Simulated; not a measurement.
Cell and atoms:

```xyz
6
Lattice="3.2214 0.0000 0.0000 -1.6107 2.7898 0.0000 0.0000 0.0000 15.5898" Properties=species:S:1:pos:R:3 pbc="T T T"
W     1.6107    0.9299   11.6923
W     0.0000    1.8599    3.8974
Se    0.0000    1.8599   13.4085
Se    1.6107    0.9299    5.6136
Se    0.0000    1.8599    9.9762
Se    1.6107    0.9299    2.1813
```

> Say what kind of structure these coordinates give.

Its composition is WSe₂. It is primitive hexagonal, space group P6_3/mmc (No. 194). The structure is of the kind named 2H molybdenite (MoS₂) type. The cell has 6 atoms, namely 2 W, 4 Se. Each W atom is coordinated by six Se in a trigonal prismatic arrangement at 2.53 Å. Each Se has three W in a trigonal pyramidal arrangement at 2.53 Å. Some metal-metal contacts may not be counted. The contacts within bonding distance build WSe2 layers parallel to (001).

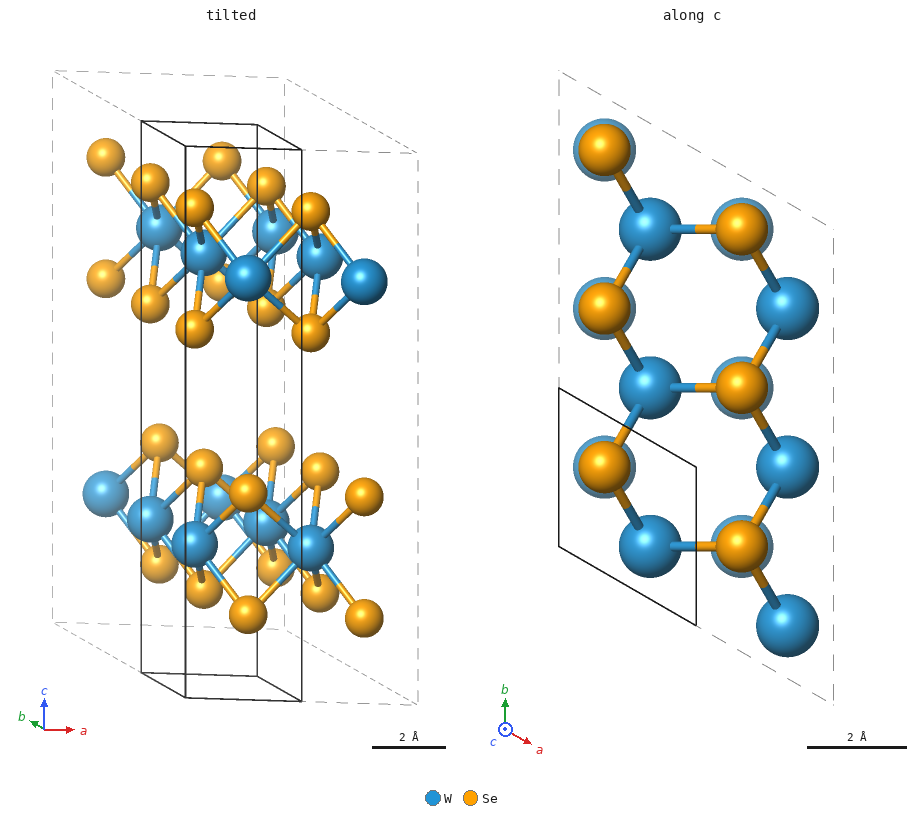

Ball-and-stick representation of a periodic structure, projected slightly off an axis and along the c axis. One conventional unit cell is drawn solid; the view covers 2×3×1 cells. Colours: tungsten blue, selenium orange.

Provenance: a structure listed in the Materials Project. Later steps of the study changed the cell or its atoms. It was the input of a calculation with the program.

At this level of theory the run's own cell isn't at rest (compressed, at 4 GPa), so its distances can differ from those at equilibrium, the more so the softer the solid.

The run behind this (6 atoms in its input, 2 SCF iterations) needed 20 s of wall time on one thread of Intel Xeon 6975P-C (Granite Rapids), with a peak memory of 0.54 GiB. Command: `dft run input.yaml --threads 1 --pin off --max-ram 2560MiB --backend cpu --events-out ev --progress --plain --runs-dir out`. The host was shared, so the time is rough. The program was a development build.
